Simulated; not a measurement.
Given this structure:

```xyz
10
Lattice="3.9570 0.0000 0.0000 0.0000 3.9570 0.0000 0.0000 0.0000 10.4490" Properties=species:S:1:pos:R:3 pbc="T T T"
Ge    0.0000    0.0000    3.9706
Ge    1.9785    1.9785    1.2539
Fe    0.0000    1.9785    2.6122
Fe    1.9785    0.0000    2.6122
Dy    0.0000    0.0000    0.0000
Ge    1.9785    1.9785    9.1951
Ge    0.0000    0.0000    6.4784
Fe    1.9785    0.0000    7.8368
Fe    0.0000    1.9785    7.8368
Dy    1.9785    1.9785    5.2245
```

Question: Say what kind of structure these coordinates give.

Answer: The structure is one of DyFe₂Ge₂. Its lattice is body-centred tetragonal, its space group I4/mmm (No. 139). It belongs to the family called ThCr₂Si₂ type. It has 10 atoms to the cell (2 Dy, 4 Fe, 4 Ge). Each Ge atom is coordinated by four Fe, four Dy and one Ge (2.40 Å to Fe, 3.07 Å to Dy, 2.51 Å to Ge). Each Fe has four Ge in a tetrahedral arrangement at 2.40 Å. Each Dy has eight Ge at 3.07 Å. Some metal-metal contacts may not be counted. The bonds build a three-dimensional framework.

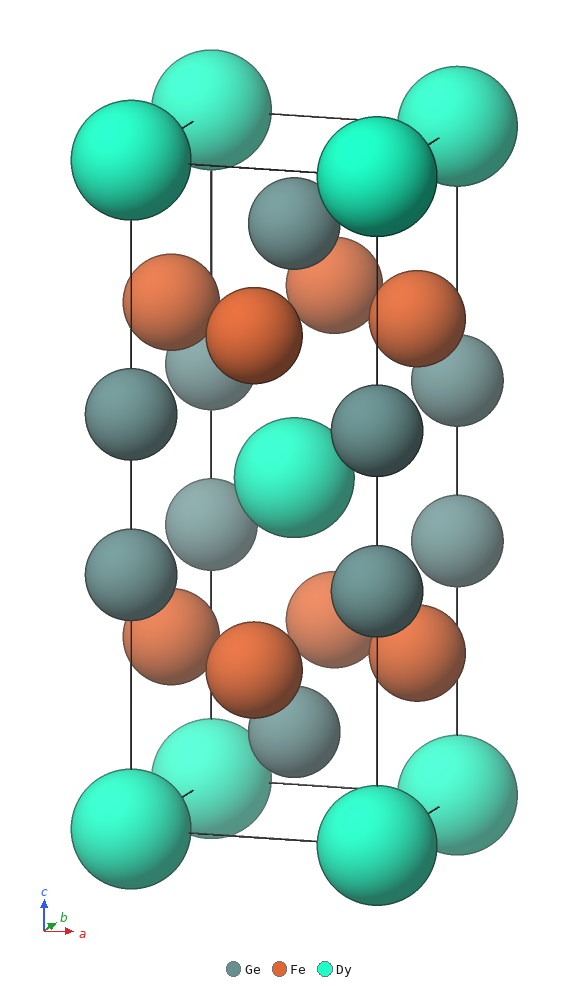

Structure drawing (spheres-only), viewed slightly off an axis. The box is the conventional unit cell; atoms on or close to its faces, edges and corners are drawn wherever they repeat.

Its origin is a structure as deposited in the Crystallography Open Database. Earlier steps of the study may have refined or changed the cell and positions. An electronic-structure calculation with the program was run on it.

Time and hardware: the run behind this (5 atoms in its input) took 4.5 min of wall time on 2 threads of AMD EPYC 7R43 (Zen 3), with a peak memory of 2.4 GiB. Command: `dft run input.yaml --threads 2 --pin off --max-ram 5120MiB --backend cpu --events-out ev --progress --plain --runs-dir out`. The host was shared, and the program was a development build.
